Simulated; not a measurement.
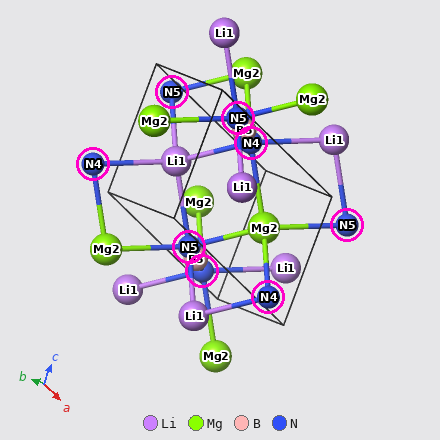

The system is LiMgBN2 (I-4m2, No. 119; 5 atoms in the cell); the picture shows the reference structure. 
- The energy is mapped over a free internal coordinate and the cell.
- The first coordinate is: shift of N4 along [0 0 1] of the conventional cell, Cartesian (0 0 1), its symmetry partners moved as symmetry demands (measured in the relaxed cell); the second: volume per atom at fixed shape.
- Nothing is relaxed (all other coordinates fixed).
- The scan uses a 5 × 5 grid.
- Points are written as (first, second).
- Energies are in meV/atom, from the lowest grid point.
- These are results of an electronic-structure code, DFT PBE, scalar-relativistic, plane waves, PAW, not measurements. Settings: cutoff 520 eV, k-mesh 8×8×8, gaussian smearing 0.05 eV, no spin polarisation.

Its coordinates:

```yaml
crystal:
  lattice:
    - [-1.90431, 1.90431, 4.44517]
    - [1.90431, -1.90431, 4.44517]
    - [1.90431, 1.90431, -4.44517]
  atoms:
    - { symbol: Li, position: [0.25000, 0.75000, 0.50000] }
    - { symbol: Mg, position: [0.75000, 0.25000, 0.50000] }
    - { symbol: B, position: [0.50000, 0.50000, 0.00000] }
    - { symbol: N, position: [0.65126, 0.65126, 0.00000] }
    - { symbol: N, position: [0.34874, 0.34874, 0.00000] }
```

The input of one point:

```yaml
crystal:
  lattice:
    - [-1.9043053933, 1.9043053933, 4.4451660786]
    - [1.9043053933, -1.9043053933, 4.4451660786]
    - [1.9043053933, 1.9043053933, -4.4451660786]
  atoms:
    - { symbol: Li, position: [0.25, 0.75, 0.5] }
    - { symbol: Mg, position: [0.75, 0.25, 0.5] }
    - { symbol: B, position: [0.5, 0.5, 0.0] }
    - { symbol: "N", position: [0.6512564041, 0.6512564041, 0.0] }
    - { symbol: "N", position: [0.3487435959, 0.3487435959, 0.0] }
basis:
  ecutwfc: 520.0
kpoints:
  mp_grid: { grid: [8, 8, 8] }
hamiltonian:
  xc: pbe
scf:
  occupations: { method: gaussian, width: 0.05 }
output:
  forces: true
  stress: true
  eigenvalues: true
```

Range: shift of N4 along [0 0 1] of the conventional cell, Cartesian (0 0 1), its symmetry partners moved as symmetry demands (measured in the relaxed cell) from −0.161 to 0.161 Å; volume per atom at fixed shape from 11.1 to 14.7 Å³.

What landscape does the calculation give?

The lowest grid point is at (0.000 Å, 12.9 Å³). No other kind of well shows on this grid. The highest grid point, (−0.161 Å, 11.1 Å³), lies 796 meV/atom above the lowest. Round the minimum the valley is somewhat tilted: raising the first coordinate shifts the best value of volume per atom at fixed shape downwards (coupling k₁₂/√(k₁₁k₂₂) about 0.5). The gap on the k-mesh is 2.6 eV at the lowest point and runs from 1.9 to 3.3 eV over the map.

| second ↓, first → | −0.161 | −0.081 | 0.000 | 0.081 | 0.161 |
| --- | --- | --- | --- | --- | --- |
| 14.7 | 264 | 73 | 68 | 182 | 369 |
| 13.8 | 311 | 61 | 19 | 111 | 288 |
| 12.9 | 405 | 87 | 0 | 66 | 230 |
| 12.0 | 559 | 163 | 23 | 57 | 206 |
| 11.1 | 796 | 307 | 106 | 101 | 229 |

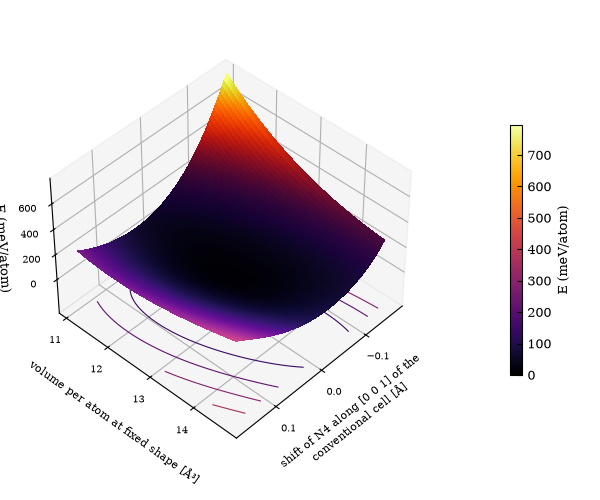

Drawn: a relief with its contours projected below. Between grid points the surface is interpolated.

Time for the 25 points that were run: 7.2 min on 1 thread of Intel(R) Xeon(R) Processor @ 2.50GHz (Skylake/Cascade Lake), on a shared host.
